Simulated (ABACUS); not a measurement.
# Geometry relaxation, with input and output: Mo (part 1 of 2)

System: Mo (Im-3m, 1 atom in the cell).
Method: Kohn-Sham DFT of a periodic cell, revTPSS, SG15 ONCV 1.2 PBE, no spin polarisation (ABACUS 3.10.1).

The structure derives from a Materials Project entry.

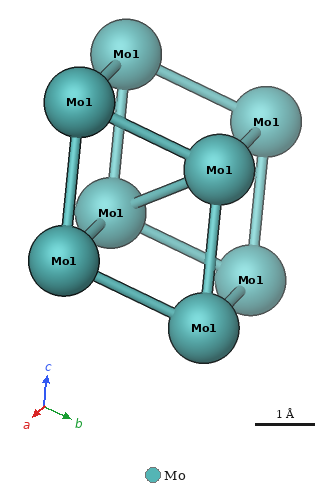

**Figure 1.** The input geometry (ball-and-stick view of the cell of the calculation, seen slightly off an axis; atoms are numbered from 1 in the order of the input). Near neighbours in the crystal (not all of them lie inside the picture): Mo has 8 Mo at 2.74 Å.

**Key numbers**

| quantity | value |
| --- | --- |
| outcome | converged |
| space group (tolerance 0.01 Å) | Im-3m (229) |
| electrons treated | 14 |
| free energy | −1864.3264 eV |
| Fermi energy | 21.408 eV |
| gap on the k-point mesh | none (metallic) |
| pressure | −0.01 GPa |
| final volume | 15.48 Å³ |
| largest force (length of the vector) at the end | under 0.001 eV/Å |
| final cell | a = 2.720 Å, b = 2.720 Å, c = 2.720 Å, α = 109.47°, β = 109.47°, γ = 109.47° |
| hardware | 4 threads of Intel Xeon (Sapphire Rapids), 16 GiB of memory available, shared host |

**The input**
```
INPUT_PARAMETERS
suffix              Mo
calculation         cell-relax
basis_type          pw
pseudo_dir          ./
symmetry            1
dft_functional      MGGA_X_REVTPSS+MGGA_C_REVTPSS
ecutwfc             94
pseudo_rcut         10
nspin               1
nbands              11
ks_solver           dav
smearing_method     fd
smearing_sigma      0.00367493
scf_thr             1e-08
scf_nmax            100
mixing_type         broyden
mixing_beta         0.7
cal_force           1
cal_stress          1
mixing_tau          1
relax_nmax          60
force_thr_ev        0.005
relax_method        cg
out_stru            1
stress_thr          0.2
kpar                4
```

**File STRU**
```
ATOMIC_SPECIES
Mo 95.9500 Mo_ONCV_PBE-1.2.upf

LATTICE_CONSTANT
1.8897261246

LATTICE_VECTORS
-1.5838089719 1.5838089719 1.5838089719
1.5838089719 -1.5838089719 1.5838089719
1.5838089719 1.5838089719 -1.5838089719

ATOMIC_POSITIONS
Cartesian

Mo
0.0
1
0.0000000000 0.0000000000 0.0000000000 1 1 1
```

**File KPT**
```
K_POINTS
0
Gamma
8 8 8 0 0 0
```

Launch command:
```bash
OMP_NUM_THREADS=1 mpirun -np 4 abacus > log
```

**What the program printed**
```
ABACUS v3.10.1

               Atomic-orbital Based Ab-initio Computation at UStc

 ------------------------------------------------------------------------------------

 READING GENERAL INFORMATION
                           global_out_dir = OUT.Mo/
                           global_in_card = INPUT
                               pseudo_dir = ./
                              orbital_dir =
                                    DSIZE = 4
                                    GSIZE = 1

 READING UNITCELL INFORMATION
                                    ntype = 1
                  lattice constant (Bohr) = 1.88973
              lattice constant (Angstrom) = 1

 READING ATOM TYPE 1
                               atom label = Mo
                      L=0, number of zeta = 1
                      L=1, number of zeta = 1
                      L=2, number of zeta = 1
             number of atom for this type = 1

                        TOTAL ATOM NUMBER = 1
CARTESIAN COORDINATES ( UNIT =       1.889726124600 Bohr ).
    atom                   x                   y                   z     mag                  vx                  vy                  vz
tauc_Mo1            0.0000000000        0.0000000000        0.0000000000  0.0000        0.0000000000        0.0000000000        0.0000000000

                          Volume (Bohr^3) = 107.242
                             Volume (A^3) = 15.8916

 Lattice vectors: (Cartesian coordinate: in unit of a_0)
             -1.58381            +1.58381            +1.58381
             +1.58381            -1.58381            +1.58381
             +1.58381            +1.58381            -1.58381
 Reciprocal vectors: (Cartesian coordinate: in unit of 2 pi/a_0)
                   +0           +0.315695           +0.315695
            +0.315695                  +0           +0.315695
            +0.315695           +0.315695                  +0
 The esolver type has been set to : ksdft_pw

                PAO radial cut off (Bohr) = 10

 Read in pseudopotential file is Mo_ONCV_PBE-1.2.upf
                     pseudopotential type = NC
          exchange-correlation functional = PBE
                 nonlocal core correction = 0
                        valence electrons = 14
                                     lmax = 2
                           number of zeta = 0
                     number of projectors = 6
                           L of projector = 0
                           L of projector = 0
                           L of projector = 1
                           L of projector = 1
                           L of projector = 2
                           L of projector = 2
 XC functional updated to : MGGA_X_REVTPSS+MGGA_C_REVTPSS
          exchange-correlation functional = MGGA_X_REVTPSS+MGGA_C_REVTPSS
     initial pseudo atomic orbital number = 0

 SETUP THE ELECTRONS NUMBER
            electron number of element Mo = 14
      total electron number of element Mo = 14
            AUTOSET number of electrons:  = 14
                           occupied bands = 7
                                   NBANDS = 11
                                   NLOCAL = 9

%%%%%%%%%%%%%%%%%%%%%%%%%%%%%%%%%%%%%%%%%%%%%%%%%%%%%%%%%%%%%%%%%%%%%%%%%%%%%%%%%%%%%%%%%%%%%%%%%%%%%%%%%%
 Warning: the number of valence electrons in pseudopotential > 6 for Mo: [Kr] 4d5 5s1
 Pseudopotentials with additional electrons can yield (more) accurate outcomes, but may be less efficient.
 If you're confident that your chosen pseudopotential is appropriate, you can safely ignore this warning.
%%%%%%%%%%%%%%%%%%%%%%%%%%%%%%%%%%%%%%%%%%%%%%%%%%%%%%%%%%%%%%%%%%%%%%%%%%%%%%%%%%%%%%%%%%%%%%%%%%%%%%%%%%

 SETUP THE PLANE WAVE BASIS
 energy cutoff for charge/potential (unit:Ry) = 376
            fft grid for charge/potential = [ 32, 32, 32 ]
                        fft grid division = [ 1, 1, 1 ]
        big fft grid for charge/potential = [ 32, 32, 32 ]
                                     nbxx = 32768
                                     nrxx = 32768

 SETUP PLANE WAVES FOR CHARGE/POTENTIAL
                    number of plane waves = 13115
                         number of sticks = 749

 PARALLEL PW FOR CHARGE/POTENTIAL
     PROC   COLUMNS(POT)             PW
        1            749          13115
 --------------- sum -------------------
        1            749          13115
                            number of |g| = 159
                                  max |g| = 33.8855
                                  min |g| = 0

----------- Double Check Mixing Parameters Begin ------------
mixing_type: broyden
mixing_beta: 0.7
mixing_gg0: 1
mixing_gg0_min: 0.1
mixing_ndim: 8
----------- Double Check Mixing Parameters End ------------

 LATTICE VECTORS: (CARTESIAN COORDINATE: IN UNIT OF A0)
             -1.58381            +1.58381            +1.58381
             +1.58381            -1.58381            +1.58381
             +1.58381            +1.58381            -1.58381
                       right hand lattice = 1
                                   NORM_A = 2.74324
                                   NORM_B = 2.74324
                                   NORM_C = 2.74324
                           ALPHA (DEGREE) = 109.471
                           BETA  (DEGREE) = 109.471
                           GAMMA (DEGREE) = 109.471

 The lattice vectors have been changed (STRU_SIMPLE.cif)

(for optimal symmetric configuration:)
                             BRAVAIS TYPE = 2
                     BRAVAIS LATTICE NAME = 02. Cubic I (body-centered)
                                    ibrav = 2
                                    IBRAV = 2
                                  BRAVAIS = BODY CENTERED CUBIC
                       LATTICE CONSTANT A = 3.16762
Original cell was already a primitive cell.
                        ROTATION MATRICES = 48
              PURE POINT GROUP OPERATIONS = 48
                   SPACE GROUP OPERATIONS = 48
                              POINT GROUP = O_h
               POINT GROUP IN SPACE GROUP = O_h

 SETUP K-POINTS
                                    nspin = 1
                   Input type of k points = Monkhorst-Pack(Gamma)
                                   nkstot = 512
                       right hand lattice = 1
(for reciprocal lattice: )
                             BRAVAIS TYPE = 3
                     BRAVAIS LATTICE NAME = 03. Cubic F (face-centered)
                                    ibrav = 3
                       right hand lattice = 1
(for k-lattice: )
                             BRAVAIS TYPE = 3
                     BRAVAIS LATTICE NAME = 03. Cubic F (face-centered)
                                    ibrav = 3
                       right hand lattice = 1
                        ROTATION MATRICES = 48
                               nkstot_ibz = 29
K-POINTS REDUCTION ACCORDING TO SYMMETRY
     IBZ    DIRECT_X    DIRECT_Y    DIRECT_Z  WEIGHT  ibz2bz
       1  0.00000000  0.00000000  0.00000000  0.0020       0
       2 -0.12500000  0.12500000  0.00000000  0.0234       1
       3 -0.25000000  0.25000000  0.00000000  0.0234       2
       4 -0.37500000  0.37500000  0.00000000  0.0234       3
       5  0.50000000  0.50000000  0.00000000  0.0117       4
       6 -0.25000000  0.12500000  0.12500000  0.0469       9
       7 -0.12500000  0.37500000 -0.25000000  0.0938      10
       8  0.50000000  0.37500000  0.12500000  0.0938      11
       9  0.50000000  0.25000000  0.25000000  0.0469      18
      10  0.37500000  0.37500000  0.25000000  0.0469      19
      11 -0.12500000  0.37500000 -0.12500000  0.0156      73
      12  0.50000000  0.25000000  0.12500000  0.0469      74
      13  0.37500000  0.37500000  0.12500000  0.0234      75
      14 -0.12500000  0.12500000  0.12500000  0.0117      79
      15  0.37500000  0.25000000  0.25000000  0.0469      82
      16 -0.25000000  0.12500000  0.25000000  0.0469      86
      17 -0.37500000  0.37500000  0.12500000  0.0469      93
      18 -0.37500000  0.25000000  0.25000000  0.0469      94
      19  0.50000000  0.50000000  0.12500000  0.0234     100
      20  0.50000000  0.37500000  0.25000000  0.0938     101
      21  0.37500000  0.37500000  0.37500000  0.0156     109
      22  0.25000000  0.25000000  0.25000000  0.0039     146
      23  0.25000000  0.25000000 -0.25000000  0.0117     150
      24 -0.37500000  0.37500000  0.25000000  0.0469     157
      25  0.50000000  0.50000000  0.25000000  0.0234     164
      26  0.50000000  0.37500000  0.37500000  0.0469     165
      27 -0.37500000  0.37500000  0.37500000  0.0117     221
      28  0.50000000  0.50000000  0.37500000  0.0234     228
      29  0.50000000  0.50000000  0.50000000  0.0020     292

                               nkstot now = 29
[... K-POINTS DIRECT COORDINATES: 29 rows ...]

           k-point number in this process = 8
       minimum distributed K point number = 7
[... stars of the k points ...]

[... K-POINTS CARTESIAN COORDINATES: 8 rows ...]

[... K-POINTS DIRECT COORDINATES: 8 rows ...]

 SETUP PLANE WAVES FOR WAVE FUNCTIONS
     energy cutoff for wavefunc (unit:Ry) = 94
              fft grid for wave functions = [ 32, 32, 32 ]
                    number of plane waves = 2347
                         number of sticks = 241

 PARALLEL PW FOR WAVE FUNCTIONS
     PROC   COLUMNS(POT)             PW
        1            241           2347
 --------------- sum -------------------
        1            241           2347

 SETUP NONLOCAL PSEUDOPOTENTIALS IN PLANE WAVE BASIS
 Mo non-local projectors:
 projector 1 L=0
 projector 2 L=0
 projector 3 L=1
 projector 4 L=1
 projector 5 L=2
 projector 6 L=2
      TOTAL NUMBER OF NONLOCAL PROJECTORS = 18

 Init Non-Local PseudoPotential table :
 Init Non-Local-Pseudopotential done.

                                     npwx = 1648

 -------------------------------------------
 STEP OF RELAXATION : 1
 -------------------------------------------
                                 init_chg = atomic

 PW ALGORITHM --------------- ION=   1  ELEC=   1--------------------------------
 Notice: Threshold on eigenvalues was too large.
 hsover_error=0.14 > DRHO=0.0767374
 Origin diag ethr = 0.01
 New diag ethr = 0.000548124

 Density error is 0.0691087321075
                          Error Threshold = 0.000548124444478
----------------------------------------------------------
     Energy           Rydberg                 eV
----------------------------------------------------------
 E_KohnSham     -136.9872506977      -1863.8071628436
 E_Harris       -138.4082923603      -1883.1414265498
 E_Fermi        1.5897310234         21.6294002060
----------------------------------------------------------

 PW ALGORITHM --------------- ION=   1  ELEC=   2--------------------------------

 Density error is 0.00283691280629
                          Error Threshold = 0.000493633800768
----------------------------------------------------------
     Energy           Rydberg                 eV
----------------------------------------------------------
 E_KohnSham     -137.0216818950      -1864.2756233148
 E_Harris       -136.7127459311      -1860.0723338888
 E_Fermi        1.5251324311         20.7504912673
----------------------------------------------------------

 PW ALGORITHM --------------- ION=   1  ELEC=   3--------------------------------

 Density error is 0.000562608562209
                          Error Threshold = 2.02636629021e-05
----------------------------------------------------------
     Energy           Rydberg                 eV
----------------------------------------------------------
 E_KohnSham     -137.0244711092      -1864.3135725209
 E_Harris       -137.0970379985      -1865.3008957022
 E_Fermi        1.5290071083         20.8032089551
----------------------------------------------------------

 PW ALGORITHM --------------- ION=   1  ELEC=   4--------------------------------

 Density error is 1.16431464034e-05
                          Error Threshold = 4.01863258721e-06
----------------------------------------------------------
     Energy           Rydberg                 eV
----------------------------------------------------------
 E_KohnSham     -137.0247563896      -1864.3174539601
 E_Harris       -137.0125932945      -1864.1519665613
 E_Fermi        1.5251935607         20.7513229790
----------------------------------------------------------

 PW ALGORITHM --------------- ION=   1  ELEC=   5--------------------------------

 Density error is 1.25787642889e-07
                          Error Threshold = 8.31653314525e-08
----------------------------------------------------------
     Energy           Rydberg                 eV
----------------------------------------------------------
 E_KohnSham     -137.0247621855      -1864.3175328181
 E_Harris       -137.0248612683      -1864.3188809077
 E_Fermi        1.5256886775         20.7580593874
----------------------------------------------------------

 PW ALGORITHM --------------- ION=   1  ELEC=   6--------------------------------

 Density error is 8.69675871495e-09
                          Error Threshold = 8.98483163494e-10
----------------------------------------------------------
     Energy           Rydberg                 eV
```
